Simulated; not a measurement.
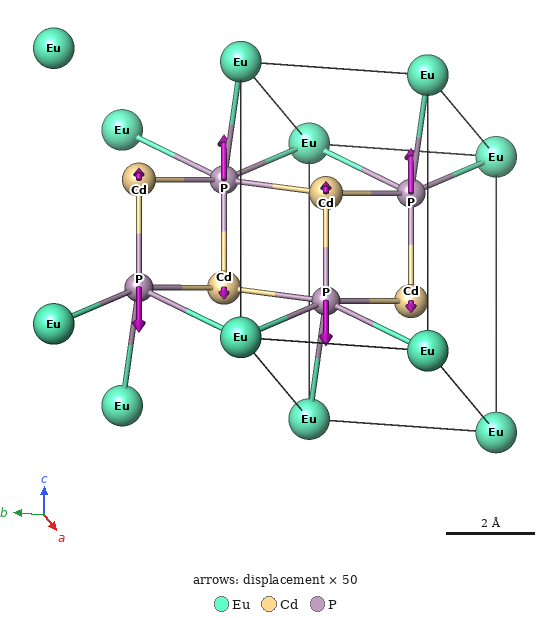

This is a relaxation of crystalline EuCd2P2 (set up in P-3m1). The starting structure is drawn; purple arrows show the displacements (the part carried along by the change of the cell is left out), 50 times their true length.

A ball-and-stick model of the cell of the calculation, repeated 1 × 2 × 1 with one cell outlined, seen from a free direction.

The run lets cell and atoms move.

Level of theory: Kohn-Sham DFT of a periodic cell, PBE, built-in PAW.

Input file:
```yaml
crystal:
  lattice:
    - [4.3397285508, 0.0, 0.0]
    - [-2.1698642754, 3.7583151705, 0.0]
    - [0.0, 0.0, 7.13261692]
  atoms:
    - { symbol: Eu, position: [0.0, 0.0, 0.0], spin: 7.0 }
    - { symbol: Cd, position: [0.3333333333, 0.6666666667, 0.63840882] }
    - { symbol: Cd, position: [0.6666666667, 0.3333333333, 0.36159118] }
    - { symbol: P, position: [0.3333333333, 0.6666666667, 0.24702766] }
    - { symbol: P, position: [0.6666666667, 0.3333333333, 0.75297234] }
hamiltonian:
  xc: pbe
  pseudopotentials: { kind: paw }
magnetization:
  spin_polarized: true
kpoints:
  mp_grid: { grid: [7, 7, 4] }
scf:
  occupations: { method: fermi_dirac, width: 0.05 }
output:
  forces: true
  stress: true
relax:
  f_tol: 0.01
  max_steps: 40
  cell: { stress_tol: 0.05 }
```

Run as
```bash
dft run input.yaml --threads 2 --pin off --max-ram 5632MiB --backend cpu --events-out ev --progress --plain --runs-dir out
```

> Which element moves most?

Phosphorus: up to 0.024 Å, against 0.006 Å for cadmium.

> What happened in the run?

The largest moves relative to the cell, 0.024 Å, are those of P atoms. By element the largest moves are P 0.024 Å, Cd 0.006 Å. Eu stays in place. Cell: a = b 4.340 → 4.363 Å (+0.5 %), c 7.133 → 7.085 Å (−0.7 %). Volume +0.4 %. Among the contacts that change: Cd–P 2.635 → 2.652 Å, Cd–P 2.792 → 2.803 Å, Eu–P 3.063 → 3.054 Å. The space group stays P-3m1 (No. 164). Over 4 accepted moves (5 points after the start) the energy falls by 1.2 meV per atom. Largest force component: 0.15 eV/Å at the start, 0.0019 eV/Å at the end. Pressure: 0.46 GPa at the start and 0.00 GPa at the end. The SCF was repeated once at an unchanged geometry on a basis and grid sized afresh for the cell, which shifted the energy by less than 0.05 meV per atom at most.

Limits of the set-up: 4f states are treated without a Hubbard U.

Cost: the PBE cell relaxation behind this (5 atoms in its input) took 35 s of wall time on 2 threads of Intel Xeon Platinum 8488C (Sapphire Rapids), with a peak memory of 0.63 GiB. The host was shared with other jobs. The program was a development build.
